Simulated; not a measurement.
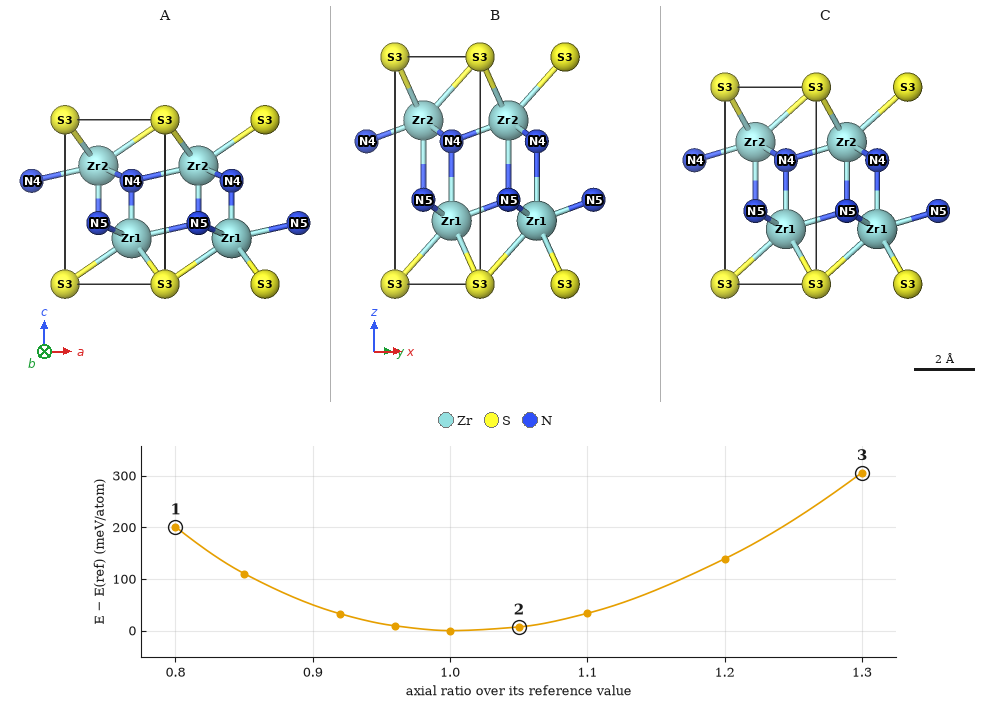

A scan of a crystal of Zr$_{2}$SN$_{2}$ (P-3m1): the ratio of the cell's length along z to its lengths across, counted as 1 for the reference, is changed at fixed volume (a c/a path), with the atoms kept at their fractional coordinates. x, y and z are the Cartesian axes of the input. The frames are shuffled; the numbered points of the plot belong to them. Style: ball-and-stick. Shown: the cell of the calculation, repeated 2 × 2 × 1 with one cell outlined, along the b axis.

These are results of DFT PBE, scalar-relativistic, plane waves, PAW, not measurements. Set-up: plane-wave cutoff 420 eV; k-point mesh 9 × 9 × 6; occupations gaussian; smearing width 0.05 eV; no spin polarisation. Energies (free energies at the smearing named) are counted from the cell as listed in its source, which wasn't relaxed.

Q: Which frame belongs to which numbered point?

A: Point 1 is frame A (the relative ratio 0.80, 201 meV/atom); 2 is frame C (the relative ratio 1.05, 7 meV/atom); 3 is frame B (the relative ratio 1.30, 306 meV/atom). The lowest computed point lies at the relative ratio 1.00 (0 meV/atom). At the ends of the scan the energy is 201 meV/atom (0.80) and 306 meV/atom (1.30). The unrelaxed reference is under a pressure of −0.6 GPa. The distortion keeps the space group P-3m1. At the relative ratio 1.30 the cell of the drawing goes a 3.605 → 3.303 Å, b 3.605 → 3.303 Å, c 6.412 → 7.638 Å.

Run times: 9 of the runs behind this (PBE single point; inputs of 5 atoms) took 6.5 to 7.2 s of wall time each (median 6.9 s), on one thread (processor not recorded). The program was a development build.
